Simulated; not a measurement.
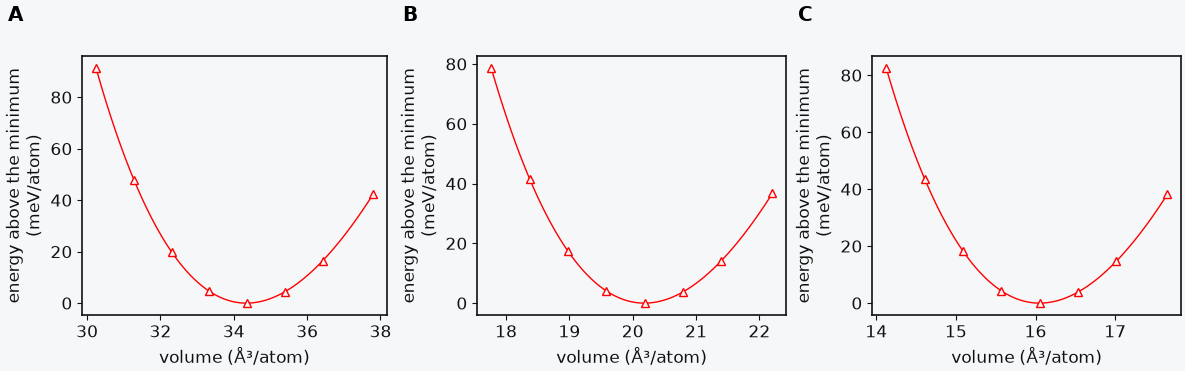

Each panel shows the energy above the minimum against volume for one of these solids: BiTe, Fm-3m (No. 225); MnAl₁₂, Im-3 (No. 204); ZnS, P6_3mc (No. 186).

Calculation: third-order Birch-Murnaghan fit to density functional energies at scaled volumes of the given relaxed cell, shape and atoms relaxed at each volume (as far as symmetry leaves them free); energies count from the fitted minimum; plane waves with PAW datasets, Γ-centred k mesh. Level: PBE, no spin polarisation.

Which panel belongs to which solid?

Answer. A is BiTe (energy above the minimum from 0.0 meV/atom to 91.4 meV/atom, V0 34.34 Å³/atom, B0 46.9 GPa); B is ZnS (energy above the minimum from 0.0 meV/atom to 78.7 meV/atom, V0 20.18 Å³/atom, B0 69.1 GPa); C is MnAl₁₂ (energy above the minimum from 0.0 meV/atom to 82.5 meV/atom, V0 16.05 Å³/atom, B0 90.7 GPa).

For MnAl₁₂, limits of the calculation: no spin polarisation, a magnetic state may lie lower.

Time and hardware: 24 of the runs behind this (inputs of 2 to 13 atoms) took 2.6 to 46 s of wall time each (median 25 s), on 1 to 4 threads of various AMD EPYC, Arm Neoverse and Intel Xeon processors. The hosts were shared with other jobs. The program was a development build.
